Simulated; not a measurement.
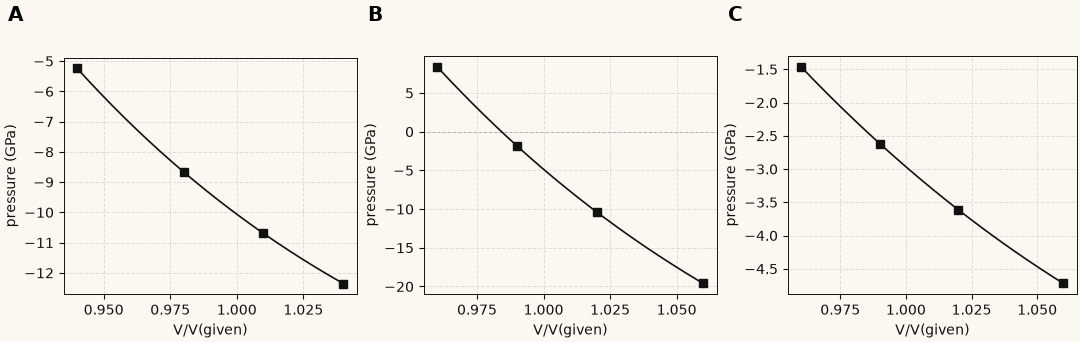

Each panel shows the pressure against V/V(given) for one of these solids: Cu₂Se, F-43m (No. 216), 16.6 Å³/atom; Li₂S, Fm-3m (No. 225), 15.5 Å³/atom; PIr₂, Fm-3m (No. 225), 14.1 Å³/atom.

Method: periodic Kohn-Sham DFT of a crystal at fixed atoms, scaled to the stated factor times the given cell; pressure positive in compression, energy less spherical unpolarised free atoms. Level: LDA.

Q: Match the panels to the solids.

A: A is Cu₂Se (pressure from −12.354 GPa to −5.239 GPa); B is PIr₂ (pressure from −19.6 GPa to 8.4 GPa); C is Li₂S (pressure from −4.721 GPa to −1.460 GPa).

For Cu₂Se, limits of the calculation: PAW files made with PBE; the volumes run don't bracket the minimum of the energy, so any equilibrium value is extrapolated.

For Li₂S, limits of the calculation: the volumes run don't bracket the minimum of the energy, so any equilibrium value is extrapolated.

For PIr₂, limits of the calculation: PAW files made with PBE; no spin-orbit coupling on heavy atoms.

Time and hardware: 12 timed runs behind this (inputs of 3 atoms) took 2.5 to 19 s of wall time each (median 2.7 s), on one thread of Arm Neoverse V1 or Intel Xeon 6975P-C (Granite Rapids). The hosts were shared, so the times are rough. The program was a development build.
